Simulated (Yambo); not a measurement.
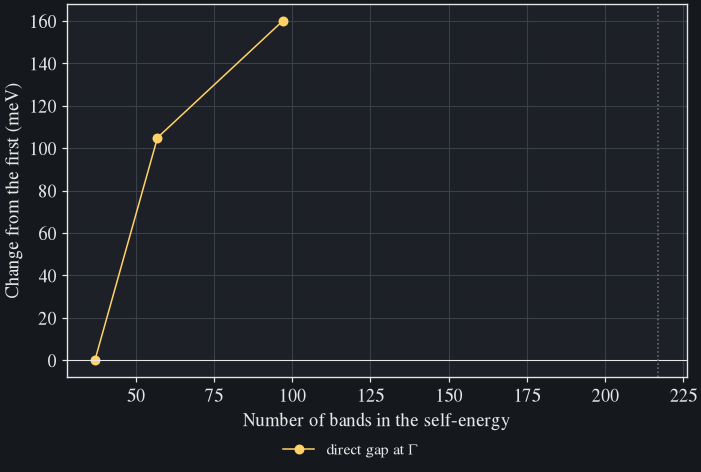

G0W0 gaps of zincblende MgTe, space group F-43m, 2 atoms in the primitive cell (cubic a = 6.464 Å) as the number of bands in the self-energy is raised, all else fixed. Method: PBE, PseudoDojo 0.4 SR PBE stringent, no spin polarisation, no spin-orbit coupling, 4×4×4 k mesh, 1225 eV cutoff, fixed occupations (Yambo).

```csv
number of bands in the self-energy,direct gap at Γ (eV)
37,3.982
57,4.087
97,4.142
```

Estimate the values at 217 (dotted line), and the limit.

Lines in 1/N (N being the number of bands in the self-energy) through the last three points give 4.202 eV for the direct gap at Γ. The run gives 4.207 eV. The same form through the last three runs, this one included, points to 4.24 eV in the limit of this setting.

The k mesh is coarse (spacing up to 0.42 Å⁻¹), so the values aren't converged. Spin-orbit coupling is left out, which matters for Te. The usual form of MgTe is wurtzite or NiAs-type. The settings that aren't varied aren't converged either.

Cost: 4 timed runs behind this (inputs of 2 atoms) took 23 s to 16 min of wall time each, on one thread of Intel Xeon 6975P-C (Granite Rapids). The hosts were shared with other jobs, which can slow a run. The ground-state runs before Yambo's aren't counted.
